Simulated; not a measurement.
## Single-point calculation of C

- system: C (slab, 2 atoms in the cell)
- method: DFT, PBE, dispersion d3bj, plane waves, PAW, PAW set soft_1, no spin polarisation

The structure derives from an entry of the Crystallography Open Database. Figures and captions count atoms from 1; the log counts them from 0 in places.

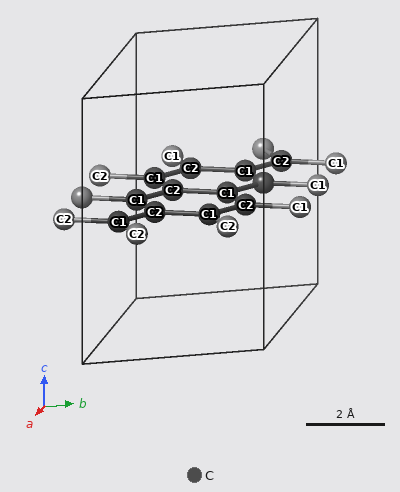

*The structure (ball-and-stick view of the 3 × 2 repeat of the cell, with the vacuum cut short, seen slightly off an axis; neighbours outside the cell are drawn fainter; atoms are numbered from 1 in the order of the input). An atom can appear more than once, as a periodic image.*

## Key numbers

| quantity | value |
| --- | --- |
| outcome | converged |
| electrons treated | 8 |
| free energy | −502.0601 eV |
| Fermi energy | −2.081 eV |
| gap on the k-point mesh | none (metallic) |
| largest force (length of the vector) | under 0.001 eV/Å |
| hardware | 1 thread of Intel Xeon (Sapphire Rapids), 32 GiB of memory available, shared host |
| wall time | 1.6 s |
| peak memory | 0.35 GiB |

## Notes

Settings noted for this run: accuracy set to low. These settings are looser than, or depart from, a standard set-up, so the numbers are not reference values for this system. Warnings of the run: the structure was made exactly symmetric. The input asks for low accuracy.

## Input
```yaml
crystal:
  lattice:
    - [2.4656524413, 0.0, 0.0]
    - [-1.2328262206, 2.1353176511, 0.0]
    - [0.0, 0.0, 17.5000663888]
  atoms:
    - { symbol: C, position: [0.6666666667, 0.3333333333, 0.2571437785] }
    - { symbol: C, position: [0.3333333333, 0.6666666667, 0.2571418816] }
basis:
  ecutwfc: 420
kpoints:
  mp_grid: { grid: [15, 15, 1] }
hamiltonian:
  xc: pbe
  pseudopotentials: { kind: paw, paw: { folder: soft_1 } }
  dispersion: d3bj
scf:
  occupations: { method: gaussian, width: 0.1 }
output:
  forces: true
  eigenvalues: true
efield:
  axis: 3
  dipole_correction: true
  ramp_width: 0.04
accuracy: low
```

Launch command:
```bash
dft run input.yaml --threads 1 --pin off --max-ram 3072MiB --backend cpu --events-out ev --progress --plain --runs-dir out
```

## Log
```
Warning: the atoms were moved onto the symmetric positions of the space group found under crystal.symmetry.tolerance 1.0e-5 (fractional; no operation is sought that the atoms, as they stand in a round, miss by more than twice it, and no atom is moved by as much as it), and the run uses the moved positions. Before a round's move an operation carried an atom to 3.32e-5 Å from where it should land, the largest such distance. Atom 0 (counting from 0) moved farthest, by 1.66e-5 Å; the longest move in fractions of the cell, of whichever atom, is 0.09 of the tolerance, in 1 round. To run the atoms as typed, lower crystal.symmetry.tolerance until the operations that they miss are no longer found, or set crystal.symmetry.detect: false (a key that needs symmetry detection or time reversal refuses this as the deck is read). The positions used, in the order of the run's atom list: position: [0.6666666666666666, 0.3333333333333333, 0.25714283005]; position: [0.3333333333333333, 0.6666666666666666, 0.25714283005]; The lattice was moved too: crystal.lattice keeps the space group found at crystal.symmetry.tolerance 1.0e-5 only nearly: the operation that it misses by the most changes a squared length by the fraction 4.86e-11. The run uses the lattice that is a stretch of the typed one, with no rotation, onto the one that keeps every operation to a double's rounding (on a very oblique basis the stretch itself rounds by more); the deck's lattice vector that moved farthest moved by 3.40e-11 Å. To run the lattice as typed, set crystal.symmetry.detect: false, as for the atoms. crystal.lattice made exact, in Å and degrees: [[2.4656524413179444, -2.8867535775377963e-11, 0.0], [-1.2328262206339722, 2.1353176510988936, 0.0], [0.0, 0.0, 17.5000663888]]. Pasted over the deck's crystal.lattice, beside positions in fractional coordinates, it runs the same cell (given as lengths and angles, that cell in the form's own orientation, a rigid turn of the misfit's size from the one run here, for which a checkpoint.post_process_only pass over this run's state can be refused: where this run relaxes nothing, give such a pass this deck's own crystal.lattice, as typed; behind a relaxation, as crystal.lattice, the state's own cell, identity.cell in its checkpoint.json), and a matrix so pasted ends this notice, except on a very skew basis of the lattice, where the rounding of the pasted numbers themselves can read as a misfit: the cell is then moved again, and that move is told again. The lattice as run is in this notice's lattice.as_run_ang field (Run.prep()["deck_notices"] in Python, the deck_notice line of an events file, deck_notices of dft run --dry-run=json, or deck_notices in record.json in the deck's checkpoint.write directory).
Engine: dft, x86_64-unknown-linux-gnu
Pseudopotentials: kind: paw
Pseudopotential: C, paw, valence charge 4, recommended cutoff 420 eV (normal), [file]
Functional definition: PBE
  parameter kappa = 0.804
  parameter beta = 0.06672455060314922
  exchange = pbe_x(kappa = kappa, mu = beta*pi^2/3)
  correlation = pbe_c(beta = beta)
Crystal: 2 atoms, lattice volume = 92.137 Å³
Basis set: ecut = 420 eV, 1745 PW (Γ), exchange–correlation on 36×36×240 points (8 copies of the dense FFT grid, shifted against one another)
Bands: 8, of which v1, the nominal top of the filled ones, is band 4 counted from 1 (3 counted from 0)
Symmetry: 12 space group operations
k-points: 27 of 225
Non-local potential: C, projectors of the file, l = 0: 2, l = 1: 2, l = 2: 1
PAW form: soft (Blöchl's): semilocal exchange-correlation on the pseudo side does not see the compensation charge
PAW one-centre angular grid: C, 110 points (default); XC on 64 Gauss nodes
Initial density: superposition of atomic densities (neutral atoms: chi_scale 0, normalization atom)
Initial wavefunctions: pseudopotential atomic-orbital guess
Functional: x = pbe(κ = 0.804, μ = 0.2195149727645171), c = pbe(β = 0.06672455060314922)
SCF iter   1: F=—  HF=-503.221524 eV  |F-HF|=—  |Δ(HF+E_count)|=         —  Δρ=5.59e-2  dr2=2.64e0  ethr=3.10e-3  p=-0.000 e·Å  D=-3.74e-7 V/Å  ΔV_dip=0.00 eV  dr2_dipole=3.79e-10  V_vac-E_F(+/−)=8.24/8.24 eV  ⟨swp⟩=6.0  Hψ=1783  notcnv=0
efield: sawtooth ramp at fractional position 0.7371 (placed from the atoms, in the widest stretch of the axis that holds none; the zero of the levels goes with the place), width 0.0400; the density the first Hamiltonian is built on has a dipole p = -0.000 e·Å; the dipole correction subtracts the counter field D = -3.74e-7 V/Å, which shifts the + side's vacuum level by +0.00 eV against the − side's; the planar-averaged density in the ramp window peaks in size at 5.4e-7 e/Å³
preconditioner: auto → LDOS  [metal: Δε(μ)=0.000 eV  Ē_g=18.592 eV  σ=0.100 eV  W_gap=0.00  n_scr=10 (ndim 8)  ℏωp=10.9 eV  f_vac=0.742  D(μ)=0.20/eV (n_scr^D=2)  β→1.0]
SCF iter   2: F=—  HF=-502.151240 eV  |F-HF|=—  |Δ(HF+E_count)|=    1.07e0  Δρ=1.67e-2  dr2=2.33e-1  ethr=3.10e-3  p=-0.004 e·Å  D=-6.95e-3 V/Å  ΔV_dip=0.12 eV  dr2_dipole=1.33e-4  V_vac-E_F(+/−)=3.31/3.19 eV  ⟨swp⟩=3.7  Hψ=801  notcnv=0
SCF iter   3: F=—  HF=-502.060349 eV  |F-HF|=—  |Δ(HF+E_count)|=   9.09e-2  Δρ=1.07e-3  dr2=1.27e-3  ethr=2.91e-3  p=0.002 e·Å  D=3.12e-3 V/Å  ΔV_dip=-0.05 eV  dr2_dipole=3.14e-5  V_vac-E_F(+/−)=4.33/4.38 eV  ⟨swp⟩=3.2  Hψ=646  notcnv=0
SCF iter   4: F=—  HF=-502.060147 eV  |F-HF|=—  |Δ(HF+E_count)|=   2.02e-4  Δρ=2.78e-4  dr2=2.19e-4  ethr=1.59e-5  p=-0.001 e·Å  D=-2.83e-3 V/Å  ΔV_dip=0.05 eV  dr2_dipole=2.71e-5  V_vac-E_F(+/−)=4.27/4.22 eV  ⟨swp⟩=2.3  Hψ=461  notcnv=0
SCF iter   5: F=—  HF=-502.060095 eV  |F-HF|=—  |Δ(HF+E_count)|=   5.24e-5  Δρ=5.97e-5  dr2=3.37e-6  ethr=2.74e-6  p=0.000 e·Å  D=3.23e-4 V/Å  ΔV_dip=-0.01 eV  dr2_dipole=3.14e-7  V_vac-E_F(+/−)=4.24/4.25 eV  ⟨swp⟩=2.1  Hψ=365  notcnv=0
SCF iter   6: F=—  HF=-502.060115 eV  |F-HF|=—  |Δ(HF+E_count)|=   1.96e-5  Δρ=1.04e-5  dr2=6.13e-8  ethr=1.25e-9  p=0.000 e·Å  D=2.18e-5 V/Å  ΔV_dip=-0.00 eV  dr2_dipole=3.11e-9  V_vac-E_F(+/−)=4.24/4.24 eV  ⟨swp⟩=8.5  Hψ=1953  notcnv=0
SCF iter   7: F=-502.060115 eV  HF=-502.060115 eV  |F-HF|=1.01e-8  |Δ(HF+E_count)|=   3.09e-7  Δρ=8.54e-7  dr2=8.52e-10  ethr=7.66e-10  p=-0.000 e·Å  D=-3.90e-6 V/Å  ΔV_dip=0.00 eV  dr2_dipole=5.00e-11  V_vac-E_F(+/−)=4.24/4.24 eV  ⟨swp⟩=5.2  Hψ=1271  notcnv=0
SCF 1 converged in 7 iterations: F = -502.060115 eV  dr2 = 8.52e-10
  greatest PAW one-centre occupation: 0.673 electrons in one spin orbital (limit 2), on the C atom at site 1 (counted from 0), in its partial waves of l = 0
SCF converged after 7 iterations
Free energy (F): -502.060115 eV
Harris-Foulkes:  -502.060115 eV  (|F-HF|=1.01e-8)
Internal energy: -502.059112 eV  (E = F + TS)
E sigma→0 (E₀):  -502.059613 eV
Entropy (-TS):   -0.001003 eV (-0.502 meV/atom)
Fermi energy:    -2.081343 eV
Dipole field:    D = 0.000010 V/Å  (p = 0.000005 e·Å, saw-weighted, corrected)
Work function:   Φ+ = 4.2429 eV   Φ− = 4.2431 eV
Levels:          The Fermi level and band energies are counted from a zero that moves with the ramp; work functions are not
--- Per-component energies (eV) ---
  E_band       = -89.867384
  E_kinetic    = 176.913623
  E_local      = -2812.973732  (includes V_loc(G=0)·N_el)
  E_nonlocal   = 46.863917
  E_hartree    = 1315.284672
  E_xc         = -93.855398
  E_vxc        = -115.561836  (∫ρ·V_xc dr)
  E_paw        = -200.193206  (= ΣΔE_a)
  E_vpaw       = -15.678074  (= ΣTr[D̂ρ^β])
  E_aug_tail   = 0.000033  (compensation charges beyond the density's cutoff)
  E_efield     = 0.000000  (sawtooth field / dipole correction)
  E_vefield    = 0.000000  (∫n·V_field dr)
  E_ewald      = 1066.078293
  E_disp       = -0.177314  (pairwise vdW)
  E_smearing   = -0.001003  (= −TS)
  E_closure    = -0.000000  (closes the sum)
  Σ components = -502.060115   (vs F -502.060115, Δ=0.00e0)
--- Forces (eV/Å), atoms counted from 1 ---
  atom   1  C      0.00000000    -0.00000000    -0.00002551
  atom   2  C     -0.00000000     0.00000000    -0.00002551
  max |Σ_I F_I| component: 5.10e-5 eV/Å
--- Band table (eV; the first three rows and the last of 27) ---
  k-point 0: bands = ["-21.6114", "-9.7072", "-5.1257", "-5.1257", "1.1745", "1.9999", "2.4315", "3.7034"]
  k-point 1: bands = ["-21.5065", "-9.5815", "-5.5507", "-5.3482", "1.3170", "2.1441", "2.5774", "3.8475"]
  k-point 2: bands = ["-21.1925", "-9.2065", "-6.6793", "-5.9124", "1.7448", "2.5763", "3.0149", "4.2794"]
  k-point 26: bands = ["-14.6905", "-14.6905", "-12.6548", "-2.0813", "-2.0813", "8.5359", "10.7888", "10.7888"]
```
